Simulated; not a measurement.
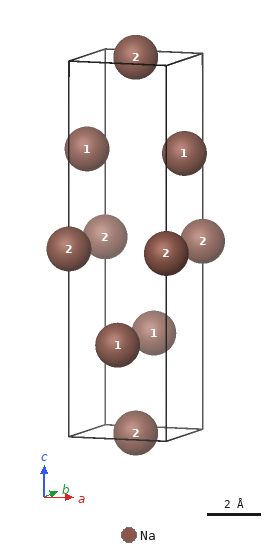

Reference structure: a symmetric starting cell of Na (made from another compound by putting Na in place of K). A spheres-only model of the conventional cell (2 times the calculation's cell), seen slightly off an axis. Lengths and directions refer to the drawn axes.

Level of theory: DFT PBEsol, scalar-relativistic, plane waves, PAW. Settings: plane-wave cutoff 420 eV; k-point mesh 14 × 14 × 14; occupations gaussian; smearing width 0.1 eV; no spin polarisation.

Now this is done to it. All lengths are scaled by +3.4 % (volume +10.4 %), the atoms keeping their fractional coordinates. No relaxation follows. The starting cell wasn't computed here and needn't be at equilibrium, so the pressure needn't be due to the change alone.

The input:
```yaml
crystal:
  lattice:
    - [-2.0328475814, 2.0328475814, 7.4072533765]
    - [2.0328475814, -2.0328475814, 7.4072533765]
    - [2.0328475814, 2.0328475814, -7.4072533765]
  atoms:
    - { symbol: Na, position: [0.25, 0.75, 0.5] }
    - { symbol: Na, position: [0.5, 0.5, 0.0] }
basis:
  ecutwfc: 420
kpoints:
  mp_grid: { grid: [14, 14, 14] }
hamiltonian:
  xc: pbesol
scf:
  occupations: { method: gaussian, width: 0.1 }
output:
  forces: true
  stress: true
  eigenvalues: true
  populations: true
  write_density: true
  write_potential: true
  elf: true
  volumetric_format: npy
```

Command:
```bash
dft run input.yaml --threads 1 --pin off --max-ram 1331MiB --backend cpu --events-out ev --progress --plain --runs-dir out
```

Predict the response.

The space group stays I4_1/amd (No. 141). The pressure is −1.4 GPa (not all of it need come from the change, since the unchanged cell can be under pressure at this level too). All forces vanish by symmetry.

Drawn alike, the variant:

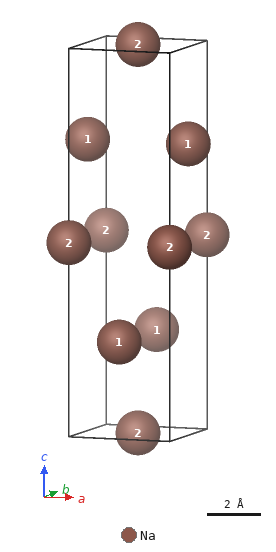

The PBEsol single point behind this (2 atoms in its input) took 14 s of wall time on one thread (processor not recorded). The program was a development build.
